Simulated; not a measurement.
**Geometry relaxation of GaP (part 3 of 3)**

Continued. System: GaP (2 atoms in the cell). Method: DFT PBEsol, scalar-relativistic, plane waves, PAW, spin-polarised; cutoff 420 eV, 1×1×17 k-mesh, Gaussian smearing of 0.05 eV, collinear spins. The structure derives from an entry of the Crystallography Open Database. It belongs to a series of runs on one base structure; here: zigzag chain of atoms.

Geometry of the input (Å; fractional positions):
```
10.0000  0.0000  0.0000
0.0000  9.3000  0.0000
0.0000  0.0000  3.8150
Ga 0.4523  0.5000  0.0000
P  0.5477  0.5000  0.5000
```

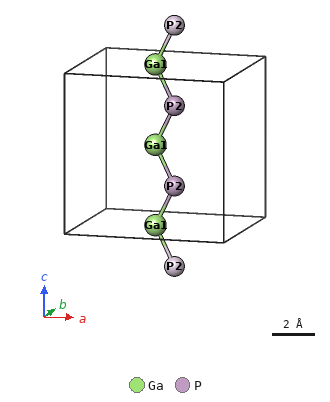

Fig. 1: The geometry at step 3 of the log (ball-and-stick view of the 2 repeat of the cell, with the vacuum cut short, seen slightly off an axis; neighbours outside the cell are drawn fainter; atoms are numbered from 1 in the order of the input).

## Log, continued
```
relax step   5: F+E_penalty+E_count = -4481.29400347 eV  Δ(F+E_penalty+E_count) = -2.708e-4 eV  max|allowed force component| = 2.694e-4 eV/Å  Δτ_max = 0.0000 Å  P = +0.005 GPa  Ω = 364.084 Å³  fix = [a, b, alpha, beta, gamma]  reactions: a -0.004, b +0.014 GPa  stress off target by 4.08e-3 GPa on what of the cell is left free  SCF on the basis re-selected at this cell (its energy is not comparable with the rows above)  (11 SCF iters)
basis re-selected at this cell: Δ(F+E_penalty+E_count) = -2.708e-4 eV, ΔP = +0.001 GPa vs the last step (what re-selecting the basis moved, of the pressure what is left beyond the Pulay correction that the steps carried, after the strain that the cell walked since its last selection, with what the two solves' SCF thresholds leave and, on support functions, any second-order correction that the steps lacked; it is no measure of the basis error at this ecutwfc). This SCF's stress stands 4.08e-3 GPa from its target on what of the cell is left free (relax.cell.stress_tol is 3.00e-2 GPa) and its largest allowed force component is 2.69e-4 eV/Å (relax.f_tol is 1.00e-2 eV/Å): within both
WARN: The output density's exchange-correlation potential varies sharply where the density is thin. Do not read a vacuum level from v_tot or v_xc, or from such a field of the output density. On a cell that repeats whose density bears no net charge and no dipole along the vacuum's axis use v_es (v_loc + v_h of the components); under efield.dipole_correction with no amplitude use v_es + v_field, which holds any external_charges[].barrier, or the levels of the report's work_function block, which leave it out; under a non-zero efield.amplitude the vacuum is tilted and has no level; on a cell that repeats and bears such a dipole with no correction it is tilted too, and efield.dipole_correction with no amplitude gives each side of its ramp a level where efield: is served; in a cell that repeats whose density bears a net charge (total_charge, or a fill off its count) it is curved and has none; of a slab under crystal.periodic whose density bears no net charge use v_es, which has a level on each side, short of where the two are joined; of another it falls or rises all the way out and has none; of a slab beside external_charges read slab_vacuum_level instead, which it has where they leave it neutral. The grid or the basis barely resolves most such structure, and the values can differ between equally converged runs; as a rule a tighter scf.convergence.dr2_threshold does not remove it. Where the density itself ripples (under the LDA too) a higher basis.ecutwfc lessens it. The files hold the spikes' plane waves up to the density's cutoff. Files: v_tot_of_output_density and the like, and their columns of v_z.tsv (output.write_potential); v_xc_of_output_density and the like, and their columns of v_comp_z.tsv (output.write_potential_components). Measured: with its Gaussian average of σ = 0.25 Å subtracted twice, the exchange-correlation potential is over 0.1 eV at 512 of the grid points where the equally averaged density (valence and model cores) is under 1e-3 e/Å³, and 0.520 eV at the most among them, at an averaged density of 3.8e-6 e/Å³. The input density's (outcome.potential() and, of a run that writes arrays, v_tot and v_xc) is over 0.1 eV, so measured, at 527 points of its own thin density, 0.524 eV at the most. See output.write_potential in the manual, Limitations
SCF converged after 11 iterations
Magnetization: -0.0000 μB (9.0000 up, 9.0000 down)
Absolute magnetization: 0.0000 μB (∫|ρ↑−ρ↓|, with the PAW one-centre terms)
Spin contamination: 0.0000 ħ² per cell (⟨S²⟩ above its minimum at these occupations)
Per-site moments (μB) at R_I (Å): [(-4.3710057584450885e-10, 0.8971276525125453), (1.944259137767751e-9, 0.8971276525125453)]
Free energy (F): -4481.294003 eV
Harris-Foulkes:  -4481.294003 eV  (|F-HF|=3.64e-12)
Internal energy: -4481.294003 eV  (E = F + TS)
E sigma→0 (E₀):  -4481.294003 eV
Fermi energy:    -3.418683 eV
--- Per-component energies (eV) ---
  E_band       = -250.614278
  E_kinetic    = 182.112833
  E_local      = -4516.965982  (includes V_loc(G=0)·N_el)
  E_nonlocal   = 458.211547
  E_hartree    = 2077.335160
  E_xc         = -126.896834
  E_vxc        = -114.987557  (∫ρ·V_xc dr)
  E_paw        = -2500.600752  (= ΣΔE_a)
  E_vpaw       = -413.655240  (= ΣTr[D̂ρ^β])
  E_aug_tail   = -0.000114  (compensation charges beyond the density's cutoff)
  E_ewald      = -55.398935
  E_core_change = 0.909074  (= ΣΔE_core)
  E_smearing   = -0.000000  (= −TS)
  E_closure    = -0.000000  (closes the sum)
  Σ components = -4481.294003   (vs F -4481.294003, Δ=0.00e0)
--- Forces (eV/Å), atoms counted from 1 ---
  atom   1  Ga     0.00026920     0.00000000     0.00000000
  atom   2  P     -0.00026959     0.00000000     0.00000000
  max |Σ_I F_I| component: 3.99e-7 eV/Å
--- Stress (GPa, compression-positive) ---
       -0.003592       0.000000       0.000000
        0.000000       0.014129       0.000000
        0.000000       0.000000       0.004081
  P = ⅓ Tr σ = 0.0049 GPa (0.049 kbar)
--- Band table (eV; the first three rows and the last of 18) ---
  k-point 0 ↑: bands = ["-18.8038", "-18.7325", "-18.6859", "-18.6727", "-18.5471", "-14.0373", "-6.6579", "-5.7257", "-5.0464", "-2.1038", "-1.0152", "0.5338", "0.8863", "1.7758"]
  k-point 1 ↑: bands = ["-18.8015", "-18.7320", "-18.6857", "-18.6727", "-18.5477", "-14.0122", "-6.7670", "-5.8046", "-5.0163", "-1.9599", "-0.9021", "0.5144", "0.8972", "1.7837"]
  k-point 2 ↑: bands = ["-18.7959", "-18.7299", "-18.6851", "-18.6725", "-18.5492", "-13.9372", "-7.1438", "-5.8738", "-4.9263", "-1.7734", "-0.4483", "0.4396", "0.9210", "1.8044"]
  k-point 8 ↓: bands = ["-18.7927", "-18.6869", "-18.6711", "-18.6566", "-18.5630", "-12.8607", "-10.2869", "-4.7488", "-3.6088", "-3.2285", "-1.5893", "1.9475", "2.6534", "3.3550"]
--- Relaxed structure (4 steps of the walk, 4 accepted, 1 SCFs on fresh bases) ---
  F+E_penalty+E_count = -4481.29400347 eV   max|allowed force component| = 2.694e-4 eV/Å   (the final SCF, on the basis selected at the relaxed cell)
  cell:  # Å, volume = 364.0839 Å³
    - [10.0, 0.0, 0.0]
    - [0.0, 9.3, 0.0]
    - [0.0, 0.0, 3.9148805117837275]
  atoms:
    - { symbol: Ga, position: [0.45260744924819446, 0.5, 0.0] }
    - { symbol: P, position: [0.5473925507518056, 0.5, 0.49999999999999994] }
--- Löwdin populations: 2 sites ---
  site symbol       q [e]    m [muB]
     0     Ga     12.7703    -0.0000
     1      P      5.1220     0.0000
  spilling = 0.005982 (of n_electrons = 18.000000)
```

## File populations.tsv
```
# site	symbol	l	j	q_up	q_dn
# orbitals = lowdin
# n_electrons = 18.000000
# spilling = 0.005982
0	Ga	0_4S	-	0.615235	0.615235
0	Ga	1_4P	-	0.779263	0.779263
0	Ga	2_3D	-	4.990653	4.990653
1	P	0_3S	-	0.733795	0.733795
1	P	1_3P	-	1.827213	1.827213
```

## Trajectory as extended XYZ (Å, eV, eV/Å), 5 frames, from step=1 to step=5
```
2
Lattice="10.0000 0.0000 0.0000 0.0000 9.3000 0.0000 0.0000 0.0000 3.8150" Properties=species:S:1:pos:R:3:forces:R:3 step=1 energy=-4481.26422 pressure_GPa=0.42
Ga    4.5231    4.6500    0.0000   -0.3433   0.0000   0.0000
P     5.4769    4.6500    1.9075    0.3433   0.0000   0.0000
2
Lattice="10.0000 0.0000 0.0000 0.0000 9.3000 0.0000 0.0000 0.0000 3.8761" Properties=species:S:1:pos:R:3:forces:R:3 step=2 energy=-4481.28879 pressure_GPa=0.17
Ga    4.5275    4.6500    0.0000   -0.1539   0.0000   0.0000
P     5.4725    4.6500    1.9380    0.1539   0.0000   0.0000
2
Lattice="10.0000 0.0000 0.0000 0.0000 9.3000 0.0000 0.0000 0.0000 3.9116" Properties=species:S:1:pos:R:3:forces:R:3 step=3 energy=-4481.29369 pressure_GPa=0.02
Ga    4.5266    4.6500    0.0000   -0.0168   0.0000   0.0000
P     5.4734    4.6500    1.9558    0.0168   0.0000   0.0000
2
Lattice="10.0000 0.0000 0.0000 0.0000 9.3000 0.0000 0.0000 0.0000 3.9149" Properties=species:S:1:pos:R:3:forces:R:3 step=4 energy=-4481.29373 pressure_GPa=0.00
Ga    4.5261    4.6500    0.0000    0.0003   0.0000   0.0000
P     5.4739    4.6500    1.9574   -0.0003   0.0000   0.0000
2
Lattice="10.0000 0.0000 0.0000 0.0000 9.3000 0.0000 0.0000 0.0000 3.9149" Properties=species:S:1:pos:R:3:forces:R:3 step=5 energy=-4481.29400 pressure_GPa=0.00
Ga    4.5261    4.6500    0.0000    0.0003   0.0000   0.0000
P     5.4739    4.6500    1.9574   -0.0003   0.0000   0.0000
```

## Key numbers

| quantity | value |
| --- | --- |
| outcome | converged |
| electrons treated | 18 |
| free energy | −4481.2940 eV |
| Fermi energy | −3.419 eV |
| gap on the k-point mesh | 0.38 eV |
| net moment of the cell | 0.00 μB |
| integrated absolute moment | 0.00 μB |
| final volume | 364.08 Å³ |
| largest force (length of the vector) at the end | under 0.001 eV/Å |
| hardware | 2 threads of AMD EPYC (Zen 5), 32 GiB of memory available, shared host |
| wall time | 13 s (CPU time 25 s) |
| peak memory | 0.62 GiB |

Warnings of the run: starting moments were lost or changed; the exchange-correlation potential is rough where the density is thin.
